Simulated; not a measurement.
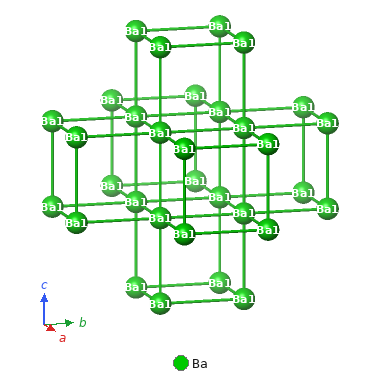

The system is Ba (Pm-3m, No. 221; 1 atom in the cell); the picture shows the reference structure. The cell is strained homogeneously, by one strain along x and y and another along z, with fractional coordinates fixed (x, y and z along the cube axes). The first coordinate is: strain along x and y; the second: strain along z. The grid has 5 × 5 points. At 1 point there is no value. Points are written as (first, second). Energies: meV/atom, counted from the unstrained cell. The reference cell is the one listed in the database, not relaxed at this level. These are results of DFT PBEsol, scalar-relativistic, plane waves, PAW, not measurements. Settings: cutoff 420 eV, k-mesh 12×12×12, gaussian smearing 0.15 eV, no spin polarisation.

Its coordinates:

```xyz
1
Lattice="3.9177 0.0000 0.0000 0.0000 3.9177 0.0000 0.0000 0.0000 3.9177" Properties=species:S:1:pos:R:3 pbc="T T T"
Ba    0.0000    0.0000    0.0000
```

Range: strain along x and y from −3.0 to 3.0 %; strain along z from −3.0 to 3.0 %.

Question: What will the energy surface look like?

Answer: The lowest grid point is at (−3.0 %, −3.0 %), −8.8 meV/atom from the unstrained cell. No other kind of well shows on this grid. The highest grid point, (3.0 %, 3.0 %), lies 37.4 meV/atom above the lowest.

```
strain along z ↓, strain along x and y →  −3.0  −1.5   0.0   1.5   3.0
                                     3.0   7.5   6.9  10.5  17.8  28.6
                                     1.5   0.3   0.2   4.3     –  23.4
                                     0.0  −4.9  −4.5   0.0   8.3  20.1
                                    −1.5  −8.0  −7.1  −2.1   6.7  19.2
                                    −3.0  −8.8  −7.4  −1.9   7.5  20.7
```

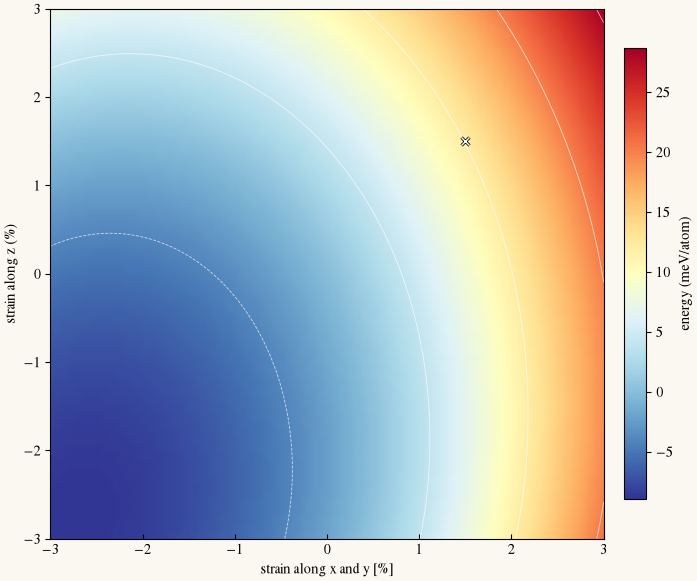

Drawn: a smooth colour map with a few white contour lines, crosses at grid points without a value. Between grid points the surface is interpolated.
